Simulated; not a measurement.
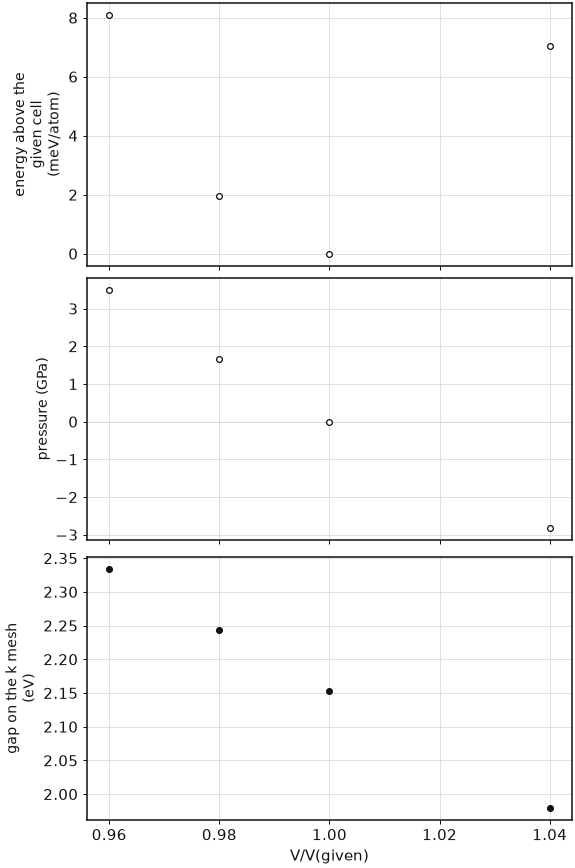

The plot gives the computed energy above the given cell, pressure and gap on the k mesh against V/V(given) for ZnS, space group P6_3mc (No. 186).

Starting cell:
```xyz
4
Lattice="3.7816 0.0000 0.0000 -1.8908 3.2750 0.0000 0.0000 0.0000 6.2097" Properties=species:S:1:pos:R:3 pbc="T T T"
Zn    0.0000    2.1833    0.0339
Zn    1.8908    1.0917    3.1387
S     0.0000    2.1833    2.3568
S     1.8908    1.0917    5.4616
```

Calculation: plane-wave density functional theory, PAW datasets, Gaussian smearing 0.05 eV: equation of state, the given cell scaled in volume with shape and atoms relaxed at each volume (as far as symmetry leaves them free); third-order Birch-Murnaghan fit. Level: PBEsol, no spin polarisation.

- PAW set: soft_2
- wave cutoff: 420 eV
- k mesh: 10×10×6
- symmetry use: detected

V(given) is 19.23 Å³/atom.

The point at V/V(given) 1.02 is left out of the plot. What does the calculation give there?

| V/V(given) | energy above the given cell (meV/atom) | pressure (GPa) | gap on the k mesh (eV) |
| --- | --- | --- | --- |
| 1.02 | 1.83 | −1.494 | 2.065 |

Wall-clock times with 4 atoms in the input, where recorded: PBEsol fixed-volume relaxation (4 runs), 9.3 to 13 s each; PBEsol single point, 24 s. They ran on 4 threads (processor not recorded). Each time covers all that its run computed. The program was a development build.
